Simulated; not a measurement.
**Single-point calculation, with input and output: Li2CuO2 (part 1 of 2)**

The run: single-point calculation of Li2CuO2 (Immm, 5 atoms in the cell). Method and program: DFT PBEsol+U, scalar-relativistic, plane waves, PAW, Ueff = 7 eV on Cu atom 3 d, spin-polarised.

The structure derives from an entry of the Crystallography Open Database. It belongs to a series of runs on one base structure; here: natural orbitals of the symmetric run, filled by rank. Figures and captions count atoms from 1; the log counts them from 0 in places.

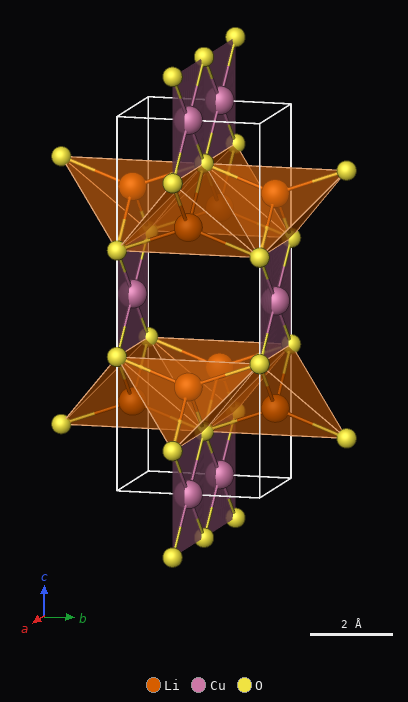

Fig. 1: The structure (polyhedral view of the cell 2 times as large as that of the calculation, set on its symmetry axes, seen slightly off an axis; polyhedra are completed across the faces of the cell).

Key numbers:

```tsv
quantity	value
outcome	converged
space group (tolerance 0.01 Å)	Immm (71)
electrons treated	37
free energy	−8117.1947 eV
Fermi energy	6.921 eV
gap on the k-point mesh	0.96 eV
net moment of the cell	1.00 μB
integrated absolute moment	1.07 μB
pressure	−0.30 GPa
largest force (length of the vector)	0.220 eV/Å
hardware	4 threads of Arm Neoverse V2, 24 GiB of memory available, shared host
wall time	9.7 s (CPU time 36 s)
peak memory	0.54 GiB
```

Input file:
```yaml
crystal:
  lattice:
    - [-1.43011015, 1.82724019, 4.6887005]
    - [1.43011015, -1.82724019, 4.6887005]
    - [1.43011015, 1.82724019, -4.6887005]
  atoms:
    - { symbol: Li, position: [0.7869, 0.2869, 0.5] }
    - { symbol: Li, position: [0.2131, 0.7131, 0.5] }
    - { symbol: Cu, position: [0.5, 0.0, 0.5], spin: 1.0 }
    - { symbol: O, position: [0.3577, 0.3577, 0.0] }
    - { symbol: O, position: [0.6423, 0.6423, 0.0] }
basis:
  ecutwfc: 420
  ecutrho_ratio: 4
kpoints:
  mp_grid: { grid: [8, 8, 8] }
hamiltonian:
  xc: pbesol
  hubbard:
    sites:
      - { site: 2, l: d, u_eff: 7.0, starting_ns: [{ spin: up, occupation_matrix: s2up }, { spin: down, occupation_matrix: s2down }] }
    occupation_matrices:
      s2up:
        matrix:
          - [0.97, 0.0, 0.0, 0.0, 0.0]
          - [0.0, 0.97, 0.0, 0.0, 0.0]
          - [0.0, 0.0, 0.97, 0.0, 0.0]
          - [0.0, 0.0, 0.0, 0.97, 0.0]
          - [0.0, 0.0, 0.0, 0.0, 0.97]
      s2down:
        matrix:
          - [0.97, 0.0, 0.0, 0.0, 0.0]
          - [0.0, 0.02, 0.0, 0.0, 0.0]
          - [0.0, 0.0, 0.97, 0.0, 0.0]
          - [0.0, 0.0, 0.0, 0.97, 0.0]
          - [0.0, 0.0, 0.0, 0.0, 0.97]
    ns_hold: { iters: 10 }
scf:
  occupations: { method: gaussian, width: 0.05 }
  lower_state_search: "off"
  max_iter: 150
output:
  forces: true
  stress: true
  eigenvalues: true
  populations: true
  hubbard: { sites: [{ site: 2, l: d }] }
  write_density: true
  write_potential: true
  elf: true
  volumetric_format: npy
magnetization:
  spin_polarized: true
```

Command:
```bash
dft run input.yaml --threads 4 --pin off --max-ram 6144MiB --backend cpu --events-out ev --progress --plain --runs-dir out
```

What the program printed:
```
basis.fft_grid_basis auto: the FFT boxes are laid along the combinations [[1, -1, 0], [0, 1, 0], [0, 1, 1]] of the cell's own vectors, 4.641, 5.231 and 2.860 Å long. The dense box has 32×36×20 points. Along the cell's own vectors, as sized, it would have 36×36×36, 2.02 times as many. Of the 8 symmetry operations that the crystal satisfies within crystal.symmetry.tolerance (time reversal apart; of a slab, those that keep its plane) the dense box along the cell's own vectors carries 8, and the one as laid loses 6 of those. basis.fft_grid_basis: typed keeps the cell's own vectors: state it where this run's energies or levels are differenced outside the engine with another run's, or held beside a run that keeps those vectors. Those combinations have planes normal to reciprocal vector 3, as the cell's own vectors have. Each planar average written beside output.write_density, output.write_potential has a row for each plane of the box: 20. The volumetric files lie along those combinations, not along the cell's own vectors: a cube or XSF file states them, and fields.json those of NumPy files.
Li: projections on atomic orbitals take those of the free atom 1s2 2s1, of charge +0.00 (hamiltonian.pseudopotentials.projection_atoms); the dataset's partial waves leave at most 8.9e-11 of an orbital's norm unspanned inside its sphere
Cu: projections on atomic orbitals take those of the free atom [Ne] 3s2 3p6 3d10 4s1, of charge +0.00 (hamiltonian.pseudopotentials.projection_atoms); the dataset's partial waves leave at most 2.0e-6 of an orbital's norm unspanned inside its sphere
O: projections on atomic orbitals take those of the free atom [He] 2s2 2p4, of charge +0.00 (hamiltonian.pseudopotentials.projection_atoms); the dataset's partial waves leave at most 1.9e-8 of an orbital's norm unspanned inside its sphere
Engine: dft, aarch64-unknown-linux-gnu
Pseudopotentials: kind: paw
Pseudopotential: Li, paw, valence charge 3, recommended cutoff 420 eV (normal), Li.paw
Pseudopotential: Cu, paw, valence charge 19, recommended cutoff 420 eV (normal), Cu.paw
Pseudopotential: O, paw, valence charge 6, recommended cutoff 420 eV (normal), O.paw
Functional definition: PBEsol
  exchange = pbesol_x
  correlation = pbesol_c
Crystal: 5 atoms, lattice volume = 49.009 Å³
Basis set: ecut = 420 eV, 949 PW (Γ), FFT grids on a1−a2, a2, a2+a3, exchange–correlation on 64×72×40 points (8 copies of the dense FFT grid, shifted against one another)
Bands: 24, of which v1, the nominal top of the filled ones, is band 19 counted from 1 (18 counted from 0)
Symmetry: 8 space group operations
Space group: Immm (ITA 71), of the structure as read, at distance tolerance 3.7e-5 Å
Magnetic group: BNS 71.533 (UNI 631), of the structure as read, at distance tolerance 3.7e-5 Å
k-points: 95 of 512
Non-local potential: Li, projectors of the file, l = 0: 3, l = 1: 2, l = 2: 1
Non-local potential: Cu, projectors of the file, l = 0: 3, l = 1: 2, l = 2: 3, l = 3: 1
Non-local potential: O, projectors of the file, l = 0: 2, l = 1: 2, l = 2: 1
PAW form: soft (Blöchl's): semilocal exchange-correlation on the pseudo side does not see the compensation charge
PAW frozen core: Cu, regenerated for the run's functional, and the local potential with it (the file was generated under x = pbe(κ = 0.804, μ = 0.2195149727645171), c = pbe(β = 0.06672455060314922))
PAW frozen core: O, regenerated for the run's functional, and the local potential with it (the file was generated under x = pbe(κ = 0.804, μ = 0.2195149727645171), c = pbe(β = 0.06672455060314922))
PAW one-centre angular grid: Li, 110 points (default); XC on 64 Gauss nodes
PAW one-centre angular grid: Cu, 590 points (default); XC on 64 Gauss nodes
PAW one-centre angular grid: O, 110 points (default); XC on 64 Gauss nodes
Initial density: superposition of atomic densities (chi_scale 0.1, normalization cell, long waves kept (reshape's long-wave potential 0.11 eV rms))
Starting moments: Σ|m| = 1 μB on 1 of 5 sites
Initial wavefunctions: pseudopotential atomic-orbital guess
Functional: x = pbesol(κ = 0.804, μ = 0.12345679012345678), c = pbesol(β = 0.046)
SCF iter   1: F=—  HF=-8117.121974 eV  |F-HF|=—  |Δ(HF+E_count)|=         —  Δρ=4.72e-2 (↑2.62e-2 ↓4.72e-2)  dr2=2.48e0  dr2_m=2.15e-1  M=1.000 μB ∫|m|=1.035 μB  β_m=0.30  ethr=3.10e-3  ⟨swp⟩=4.9  Hψ=17304  notcnv=0
preconditioner: auto → none  [insulator: Δε(μ)=2.382 eV  Ē_g=14.149 eV  σ=0.050 eV  W_gap=1.00  n_scr=10 (ndim 8)  ℏωp=26.5 eV  f_vac=0.000  D(μ)=0.00/eV (n_scr^D=0)  ε∞_Penn≈4.5]
SCF iter   2: F=—  HF=-8116.628755 eV  |F-HF|=—  |Δ(HF+E_count)|=   4.93e-1  Δρ=3.44e-2 (↑1.49e-2 ↓3.44e-2)  dr2=4.99e-1  dr2_m=1.16e-1  M=1.000 μB ∫|m|=1.035 μB  β_m=0.30  ethr=3.10e-3  ⟨swp⟩=2.0  Hψ=7486  notcnv=0  defer=231
SCF iter   3: F=—  HF=-8116.664999 eV  |F-HF|=—  |Δ(HF+E_count)|=   3.62e-2  Δρ=1.87e-2 (↑1.08e-2 ↓1.87e-2)  dr2=1.17e-1  dr2_m=5.56e-2  M=1.000 μB ∫|m|=1.043 μB  β_m=0.30  ethr=1.35e-3  ⟨swp⟩=2.1  Hψ=8007  notcnv=0  defer=237
SCF iter   4: F=—  HF=-8116.737602 eV  |F-HF|=—  |Δ(HF+E_count)|=   7.26e-2  Δρ=1.22e-2 (↑6.93e-3 ↓1.22e-2)  dr2=2.74e-2  dr2_m=3.00e-2  M=1.000 μB ∫|m|=1.047 μB  β_m=0.30  ethr=3.18e-4  ⟨swp⟩=2.2  Hψ=7910  notcnv=0  defer=238
SCF iter   5: F=—  HF=-8116.789322 eV  |F-HF|=—  |Δ(HF+E_count)|=   5.17e-2  Δρ=6.30e-3 (↑6.30e-3 ↓5.99e-3)  dr2=6.02e-3  dr2_m=1.48e-2  M=1.000 μB ∫|m|=1.053 μB  β_m=1.00  ethr=7.39e-5  ⟨swp⟩=2.0  Hψ=8084  notcnv=0  defer=238
SCF iter   6: F=—  HF=-8116.799879 eV  |F-HF|=—  |Δ(HF+E_count)|=   1.06e-2  Δρ=1.51e-3 (↑1.33e-3 ↓1.51e-3)  dr2=2.06e-3  dr2_m=1.50e-4  M=1.000 μB ∫|m|=1.067 μB  β_m=1.00  ethr=1.63e-5  ⟨swp⟩=2.5  Hψ=8459  notcnv=0  defer=238
SCF iter   7: F=—  HF=-8116.804643 eV  |F-HF|=—  |Δ(HF+E_count)|=   4.76e-3  Δρ=3.44e-4 (↑3.44e-4 ↓1.69e-4)  dr2=2.71e-5  dr2_m=2.46e-5  M=1.000 μB ∫|m|=1.070 μB  β_m=0.30  ethr=5.57e-6  ⟨swp⟩=2.1  Hψ=5238  notcnv=0  defer=238
SCF iter   8: F=—  HF=-8116.807077 eV  |F-HF|=—  |Δ(HF+E_count)|=   2.43e-3  Δρ=2.40e-4 (↑2.40e-4 ↓1.74e-4)  dr2=1.30e-5  dr2_m=1.40e-5  M=1.000 μB ∫|m|=1.070 μB  β_m=0.30  ethr=7.31e-8  ⟨swp⟩=2.0  Hψ=7897  notcnv=0  defer=238
SCF iter   9: F=—  HF=-8116.808321 eV  |F-HF|=—  |Δ(HF+E_count)|=   1.24e-3  Δρ=1.68e-4 (↑1.68e-4 ↓1.42e-4)  dr2=6.10e-7  dr2_m=1.06e-5  M=1.000 μB ∫|m|=1.070 μB  β_m=0.30  ethr=3.52e-8  ⟨swp⟩=2.0  Hψ=7837  notcnv=0  defer=238
Mixer restart at iter 9: flushing history
spin-set hold released at iteration 9 (site moments contracting): the magnetisation degrees of freedom join the quasi-Newton model from the next iteration; the mixer history was flushed
SCF iter  10: F=—  HF=-8116.808951 eV  |F-HF|=—  |Δ(HF+E_count)|=   6.30e-4  Δρ=1.45e-4 (↑1.45e-4 ↓1.17e-4)  dr2=2.76e-6  dr2_m=6.86e-6  M=1.000 μB ∫|m|=1.070 μB  β_m=0.65  ethr=1.65e-9  ⟨swp⟩=2.2  Hψ=8073  notcnv=0  defer=238
SCF iter  11: F=—  HF=-8116.809613 eV  |F-HF|=—  |Δ(HF+E_count)|=   6.62e-4  Δρ=2.52e-4 (↑1.11e-4 ↓2.52e-4)  dr2=4.73e-5  dr2_m=2.92e-6  M=1.000 μB ∫|m|=1.071 μB  β_m=0.65  ethr=1.65e-9  ⟨swp⟩=3.0  Hψ=11387  notcnv=0  defer=238
Mixer restart at iter 11: flushing history
SCF iter  12: F=—  HF=-8116.813663 eV  |F-HF|=—  |Δ(HF+E_count)|=         —  Δρ=3.94e-4 (↑1.08e-4 ↓3.94e-4)  dr2=9.50e-5  dr2_m=1.03e-5  M=1.000 μB ∫|m|=1.071 μB  β_m=0.65  ethr=1.65e-9  ⟨swp⟩=1.5  Hψ=5104  notcnv=0  defer=238
SCF iter  13: F=—  HF=-8117.073464 eV  |F-HF|=—  |Δ(HF+E_count)|=   2.60e-1  Δρ=1.33e-2 (↑3.82e-4 ↓1.33e-2)  dr2=6.85e-2  dr2_m=2.09e-2  M=1.000 μB ∫|m|=1.068 μB  β_m=0.10  ethr=1.65e-9  ⟨swp⟩=4.1  Hψ=11092  notcnv=0  defer=238
SCF iter  14: F=—  HF=-8117.083587 eV  |F-HF|=—  |Δ(HF+E_count)|=   1.01e-2  Δρ=1.09e-2 (↑1.59e-3 ↓1.09e-2)  dr2=3.66e-2  dr2_m=1.71e-2  M=1.000 μB ∫|m|=1.069 μB  β_m=0.12  ethr=1.65e-9  ⟨swp⟩=4.1  Hψ=14348  notcnv=0  defer=238
SCF iter  15: F=—  HF=-8117.088069 eV  |F-HF|=—  |Δ(HF+E_count)|=   4.48e-3  Δρ=5.90e-3 (↑2.01e-3 ↓5.90e-3)  dr2=6.45e-3  dr2_m=6.68e-3  M=1.000 μB ∫|m|=1.072 μB  β_m=0.10  ethr=1.65e-9  ⟨swp⟩=4.6  Hψ=15023  notcnv=0  defer=238
SCF iter  16: F=—  HF=-8117.114929 eV  |F-HF|=—  |Δ(HF+E_count)|=   2.69e-2  Δρ=3.11e-3 (↑3.11e-3 ↓2.41e-3)  dr2=1.02e-3  dr2_m=2.84e-3  M=1.000 μB ∫|m|=1.074 μB  β_m=0.32  ethr=1.65e-9  ⟨swp⟩=4.7  Hψ=15614  notcnv=0  defer=238
SCF iter  17: F=—  HF=-8117.185493 eV  |F-HF|=—  |Δ(HF+E_count)|=   7.06e-2  Δρ=3.82e-3 (↑1.62e-3 ↓3.82e-3)  dr2=1.70e-3  dr2_m=3.16e-3  M=1.000 μB ∫|m|=1.078 μB  β_m=0.72  ethr=1.65e-9  ⟨swp⟩=4.7  Hψ=16384  notcnv=0  defer=237
SCF iter  18: F=—  HF=-8117.194800 eV  |F-HF|=—  |Δ(HF+E_count)|=   9.31e-3  Δρ=1.37e-3 (↑5.82e-4 ↓1.37e-3)  dr2=8.65e-4  dr2_m=3.67e-4  M=1.000 μB ∫|m|=1.083 μB  β_m=0.70  ethr=1.65e-9  ⟨swp⟩=4.7  Hψ=15792  notcnv=0  defer=237
SCF iter  19: F=—  HF=-8117.194746 eV  |F-HF|=—  |Δ(HF+E_count)|=   5.42e-5  Δρ=2.88e-4 (↑1.41e-4 ↓2.88e-4)  dr2=5.40e-5  dr2_m=9.57e-6  M=1.000 μB ∫|m|=1.085 μB  β_m=0.72  ethr=1.65e-9  ⟨swp⟩=3.7  Hψ=12241  notcnv=0  defer=237
SCF iter  20: F=—  HF=-8117.194745 eV  |F-HF|=—  |Δ(HF+E_count)|=   4.40e-7  Δρ=1.92e-4 (↑1.92e-4 ↓8.16e-5)  dr2=2.32e-5  dr2_m=2.22e-6  M=1.000 μB ∫|m|=1.086 μB  β_m=0.59  ethr=1.65e-9  ⟨swp⟩=3.0  Hψ=9910  notcnv=0  defer=237
SCF iter  21: F=—  HF=-8117.194738 eV  |F-HF|=—  |Δ(HF+E_count)|=   7.10e-6  Δρ=5.57e-5 (↑4.13e-5 ↓5.57e-5)  dr2=3.17e-7  dr2_m=9.32e-7  M=1.000 μB ∫|m|=1.086 μB  β_m=0.72  ethr=1.65e-9  ⟨swp⟩=2.9  Hψ=8679  notcnv=0  defer=237
iter 22 did not close the SCF: its close was put off for a magnetic moment that had not settled (scf_convergence_deferred on its scf_iter line)
SCF iter  22: F=-8117.194739 eV  HF=-8117.194739 eV  |F-HF|=1.60e-8  |Δ(HF+E_count)|=   5.47e-7  Δρ=1.21e-5 (↑1.12e-5 ↓1.21e-5)  dr2=1.07e-8  dr2_m=5.81e-8  M=1.000 μB ∫|m|=1.086 μB  β_m=0.85  ethr=2.70e-10  ⟨swp⟩=10.1  Hψ=29984  notcnv=0
SCF iter  23: F=-8117.194739 eV  HF=-8117.194739 eV  |F-HF|=2.25e-10  |Δ(HF+E_count)|=   3.68e-8  Δρ=1.64e-6 (↑1.26e-6 ↓1.64e-6)  dr2=1.46e-10  dr2_m=9.10e-10  M=1.000 μB ∫|m|=1.086 μB  ethr=2.89e-11  ⟨swp⟩=4.5  Hψ=22789  notcnv=0
SCF 1 converged in 23 iterations: F = -8117.194739 eV  dr2 = 1.46e-10
  greatest PAW one-centre occupation: 1.000 electrons in one spin orbital (limit 2), on the Li atom at site 1 (counted from 0), in its partial waves of l = 0
```

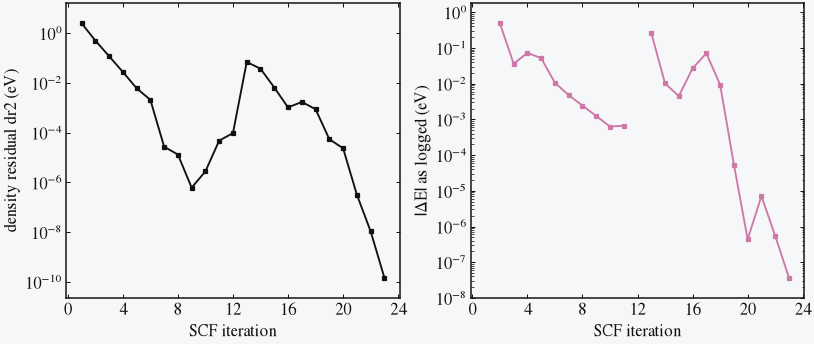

Fig. 2: Convergence of the self-consistent field: density residual dr2 and size of the energy change against the SCF iteration. The residual falls unevenly and jumps up by a factor of two or more 4 times on the way down.
